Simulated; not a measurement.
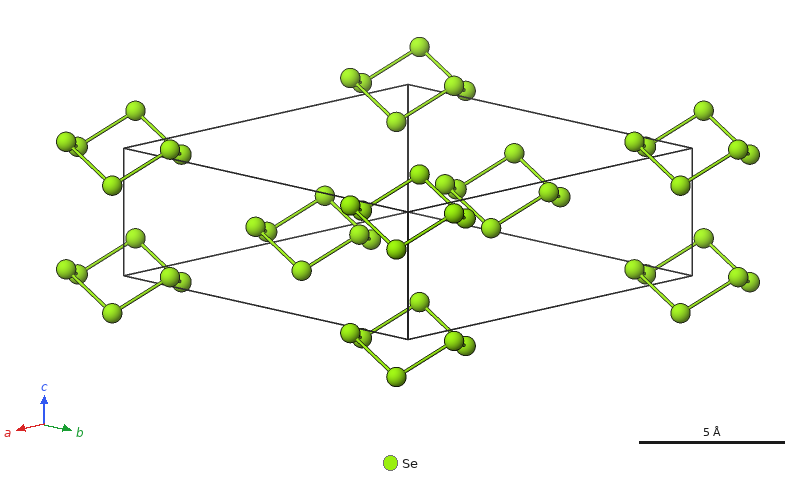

We look at a ball-and-stick model of the crystal along [111]. The edges of the conventional unit cell are marked. Finite groups of bonded atoms are drawn whole.

Lattice: a = 11.36 Å, b = 11.36 Å, c = 4.79 Å, α = 90.00°, β = 90.00°, γ = 120.00°.

The bonds drawn are Se–Se up to 2.78 Å (cut-off distances).

The composition is Se.

Question: State the lattice type.

Answer: Rhombohedral (trigonal R) lattice; the crystal system is trigonal.

Question: To which atoms is each Se bonded?

Answer: Each Se has two Se in a bent arrangement at about 2.4 Å.

Question: Describe the connectivity.

Answer: The bonds build separate Se6 groups.

The model was built from a structure listed in the Materials Project. What is shown is the relaxed result from DFT r2SCAN, scalar-relativistic, plane waves, PAW.

Time and hardware: the r2SCAN cell relaxation behind this (6 atoms in its input) needed 73 s (wall time) on 2 threads (processor not recorded). The program was a development build.
